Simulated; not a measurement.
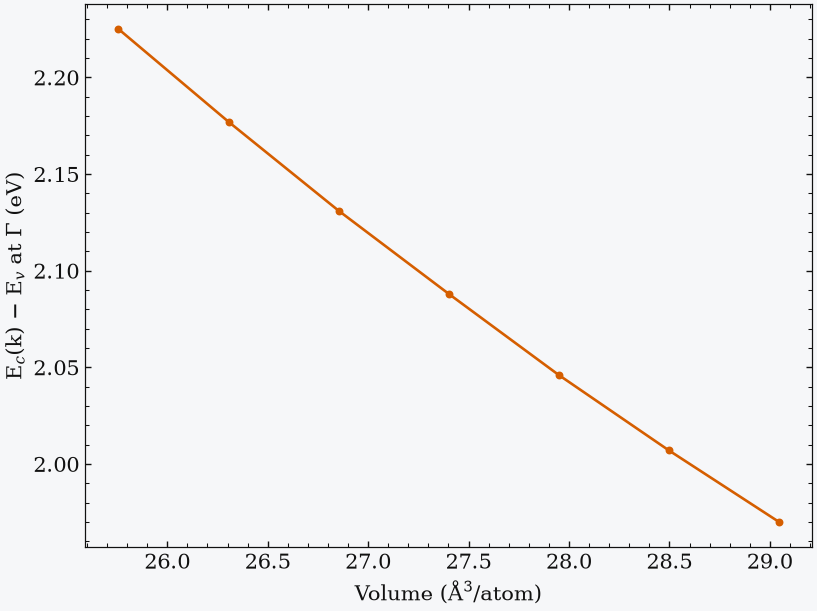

Lowest conduction level at Γ, counted from the valence-band top at Γ.

System: CuI, space group P4/nmm (No. 129), 4 atoms in the cell. The cell is scaled at fixed shape and fractional positions. At 27.40 Å³/atom, a = 4.090 Å, c = 6.551 Å (tetragonal axes). Computed with an electronic-structure code: r2SCAN, all-electron LAPW, no spin polarisation, no spin-orbit coupling, 7×7×4 k mesh.

How does this level move from 25.76 Å³/atom to 29.05 Å³/atom?

Γ falls by 0.26 eV.

What is the deformation potential dE/d ln V?

A straight line against ln V has a slope of −2.1 eV at Γ.

The values:
| volume | Γ (eV) | pressure (GPa) |
| --- | --- | --- |
| 25.76 Å³/atom | 2.23 | 3.5 |
| 26.30 Å³/atom | 2.18 | 2.3 |
| 26.85 Å³/atom | 2.13 | 1.2 |
| 27.40 Å³/atom | 2.09 | 0.2 |
| 27.95 Å³/atom | 2.05 | −0.7 |
| 28.50 Å³/atom | 2.01 | −1.4 |
| 29.05 Å³/atom | 1.97 | −2.1 |

Spin-orbit coupling is left out, which matters for I. LDA, GGA and most meta-GGA functionals understate gaps. The usual form of CuI is zincblende. Z is left out: the lowest level there has a kink along the series, as when two levels cross.

Run times: 7 timed runs behind this (r2SCAN single point; inputs of 4 atoms) needed 23 to 25 s of wall time each (median 25 s), on 2 threads of Arm Neoverse V1. Launch command: `dft run input.yaml --threads 2 --pin off --max-ram 8192MiB --backend cpu --events-out ev --progress --plain --runs-dir out`. The hosts were shared, so the times are rough. The program was a development build.
